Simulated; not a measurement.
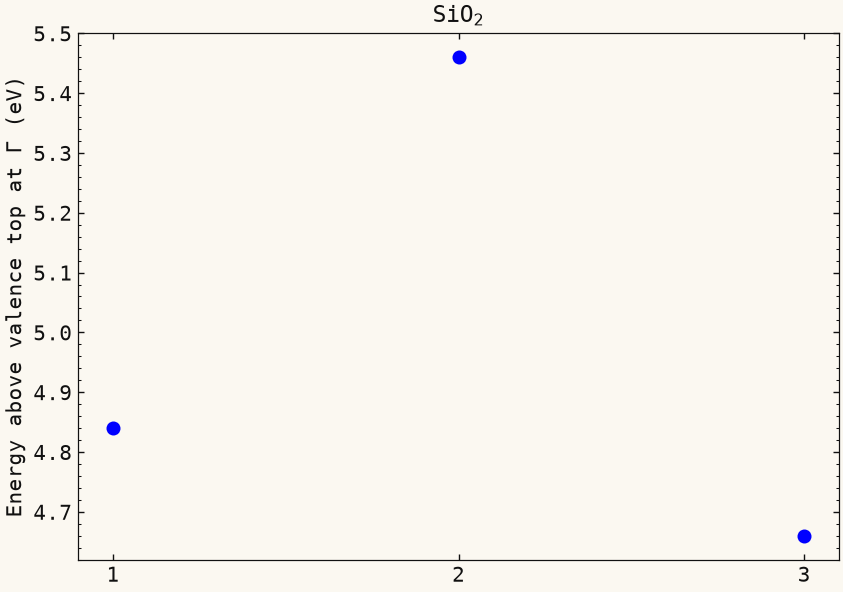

Lowest conduction level at Γ, counted from the valence-band top at Γ, by several methods on one cell of SiO₂, space group I4_122, 12 atoms in the primitive cell; a = 5.676 Å, c = 11.320 Å (tetragonal axes). All runs are without spin-orbit coupling and carry no moments.

Question: Which column is which method? They are r2SCAN, LDA and PBE.

Answer: 1 is PBE; 2 is r2SCAN; 3 is LDA.

| method | program | Γ (eV) |
| --- | --- | --- |
| LDA | unnamed code | 4.66 |
| PBE | unnamed code | 4.84 |
| r2SCAN | unnamed code | 5.46 |

Settings. LDA: built-in PAW, 7×7×7 k mesh, 420 eV cutoff, Fermi-Dirac smearing of 0.05 eV. PBE: built-in PAW, 7×7×7 k mesh, 420 eV cutoff, Fermi-Dirac smearing of 0.05 eV. r2SCAN: built-in PAW, 7×7×7 k mesh, 500 eV cutoff, Fermi-Dirac smearing of 0.05 eV.

These are three of the 4 methods that were run on this cell. LDA, GGA and most meta-GGA functionals understate gaps. The usual form of SiO2 is α-quartz. LDA and r2SCAN: the PAW data sets were made with another functional.

Wall time of the runs with 12 atoms in the input: PBE single point, 7.2 s; LDA band structure, 57 s; r2SCAN band structure, 62 s. They ran on 4 threads of Arm Neoverse V2. The times give a sense of scale, and aren't a controlled comparison. The hosts were shared, so the times are rough. The program was a development build.
